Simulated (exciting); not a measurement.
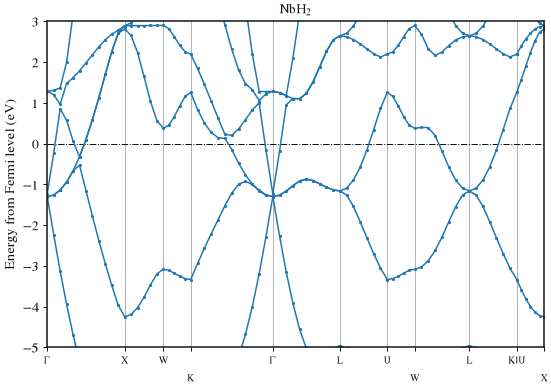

Band structure. Energies are counted from the Fermi level.

Question: Which Bravais lattice do the labels of the path belong to?

Answer: A face-centred cubic lattice: the path Γ–X–W–K–Γ–L–U–W–L–K|U–X runs through the special points of its Brillouin zone.

Calculation on fluorite-type NbH$_{2}$, space group Fm-3m (No. 225), 3 atoms in the primitive cell; cubic a = 4.563 Å.

exciting; PW91, all-electron LAPW+lo, shipped species files, valence relativity zora, no spin polarisation, no spin-orbit coupling, 10×10×10 k mesh, Fermi-Dirac smearing of 0.027 eV.

Question: Does this material conduct, going by its bands?

Answer: A metal: 2 bands cross the Fermi level along this path.

Question: Which levels at L lie nearest to the Fermi level?

Answer: At L the nearest levels lie 1.16 eV below and 2.65 eV above the Fermi level.

Question: On which lines of the path do bands cross the Fermi level?

Answer: Bands cross the Fermi level on Γ–X, K–Γ, Γ–L, L–U, W–L and L–K, and not on X–W, W–K, U–W and U–X.

Bands are joined in order of energy, so crossings between the computed points show as kinks or gaps.

The PW91 band structure behind this (3 atoms in its input) took 48 s of wall time on one thread of Arm Neoverse V2. The host was shared, so the time is rough.
